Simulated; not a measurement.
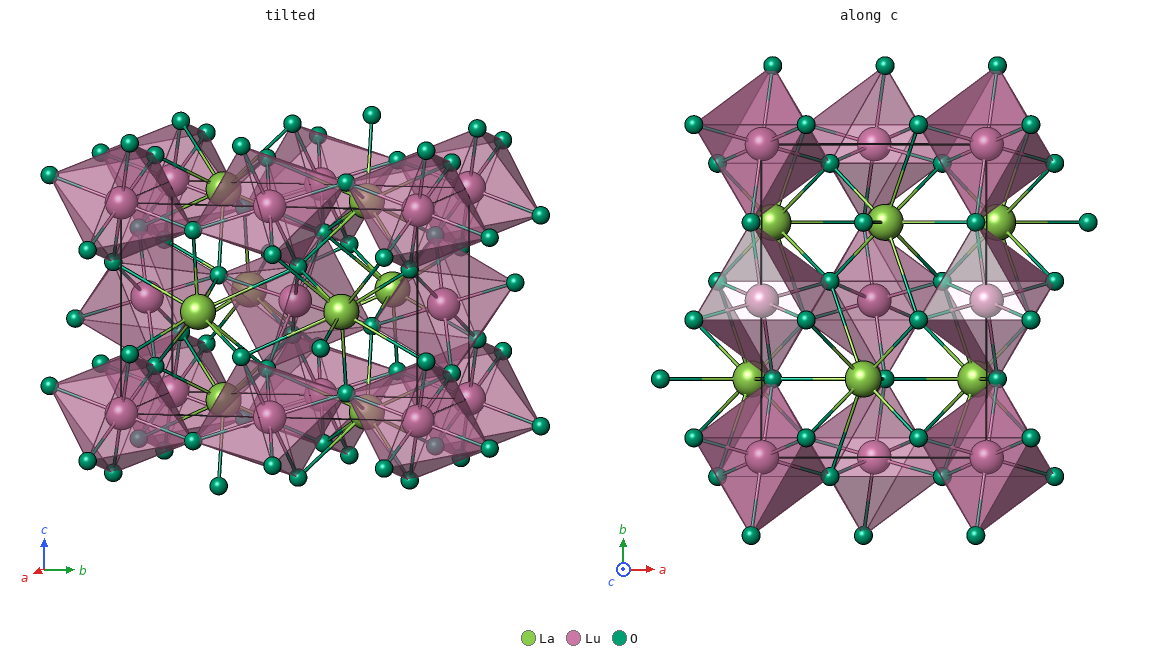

Polyhedral model, viewed slightly off an axis and along the c axis. The edges of the conventional unit cell are marked. A few atoms beyond the faces are included. Cell: a = 5.971 Å, b = 8.322 Å, c = 5.786 Å, α = 90.00°, β = 90.00°, γ = 90.00°.

Notes on the structure:

- The material is LaLuO₃.
- Space group Pnma (No. 62), lattice primitive orthorhombic.
- The cell comprises 4 formula units: 4 La, 4 Lu, 12 O.
- Neighbours within bonding distance: La 8, Lu 6 and O 4 to 5 (mean 4.7).

Provenance: a structure listed in the Materials Project. Earlier steps of the study may have refined or changed the cell and positions. A calculation with the program used it as input.

Run time: the run behind this (20 atoms in its input) took 1.8 min on one thread of Intel Xeon Platinum 8375C (Ice Lake), with a peak memory of 1.5 GiB. The host was shared with other jobs. The program was a development build.
